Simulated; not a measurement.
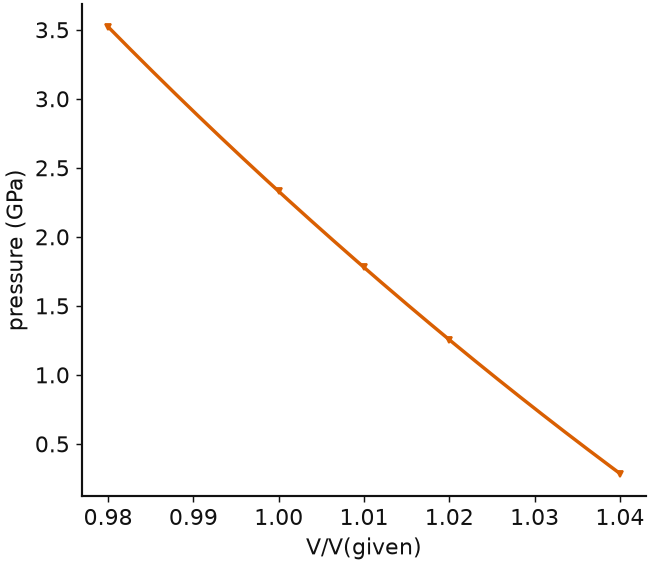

Caption: Pressure against V/V(given) for PbSe, space group Fm-3m (No. 225).

V(given) is 28.71 Å³/atom.

The pressure falls from 3.523 GPa at V/V(given) 0.98 to 0.287 GPa at 1.04.

Calculation: periodic Kohn-Sham DFT of a crystal at fixed atoms, scaled to the stated factor times the given cell; pressure positive in compression. Level: PBE, no spin-orbit coupling.

method all-electron PAW; relativity scalar; k mesh 9×9×9; occupations Fermi–Dirac; smearing width 0.01 eV; nucleus Gaussian.

Cell as given: a = 4.331 Å, b = 4.331 Å, c = 4.331 Å, α = 60.00°, β = 60.00°, γ = 60.00°; 2 atoms.

Note: no spin-orbit coupling on heavy atoms; small gap, it may come from the mesh; the volumes run don't bracket the minimum of the energy, so any equilibrium value is extrapolated.

Timing: 5 timed runs behind this (inputs of 2 atoms) needed 2.8 to 5.2 s of wall time each (median 2.8 s), on one thread of Intel Xeon 6975P-C (Granite Rapids). The hosts were shared, and the program was a development build.
